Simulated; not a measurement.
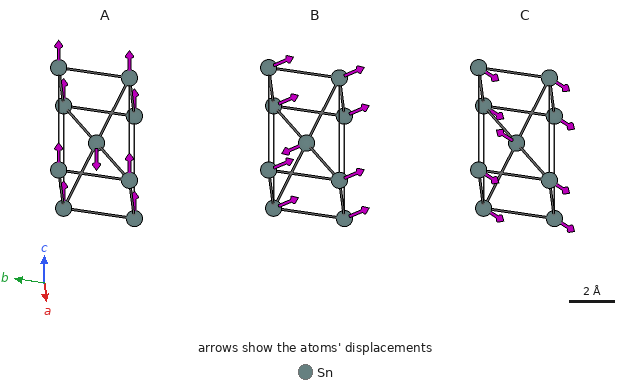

Three modes of crystalline Sn at the zone centre of a doubled cell, in no order. Displacements are drawn as purple arrows; their common scale and sign are arbitrary. A ball-and-stick model of the cell of the calculation, seen from a free direction.

Theory: DFT r2SCAN, scalar-relativistic, plane waves, PAW. (plane-wave cutoff 500 eV; k-point mesh 20 × 20 × 12; occupations gaussian; smearing width 0.15 eV; no spin polarisation)

Rank the modes by frequency, softest first.

B (25i cm⁻¹), C (9i cm⁻¹), A (77 cm⁻¹). B, non-degenerate: All motion is along [1 1 0] of the drawn cell; atoms of one kind move against one another, with no net shift of their sublattice. C, non-degenerate: All motion is along [1 −1 0] of the drawn cell; atoms of one kind move against one another, with no net shift of their sublattice. A, non-degenerate: All motion is along c of the drawn cell; atoms of one kind move against one another, with no net shift of their sublattice. The crystal is metallic in this run.

The r2SCAN phonon run behind this took 3.9 min (wall time) on 2 threads of Intel Xeon Platinum 8375C (Ice Lake), with a peak memory of 2.2 GiB. Launch command: `dft run input.yaml --threads 2 --pin off --max-ram 5120MiB --backend cpu --events-out ev --progress --plain --runs-dir out`. The host was shared, and the program was a development build.
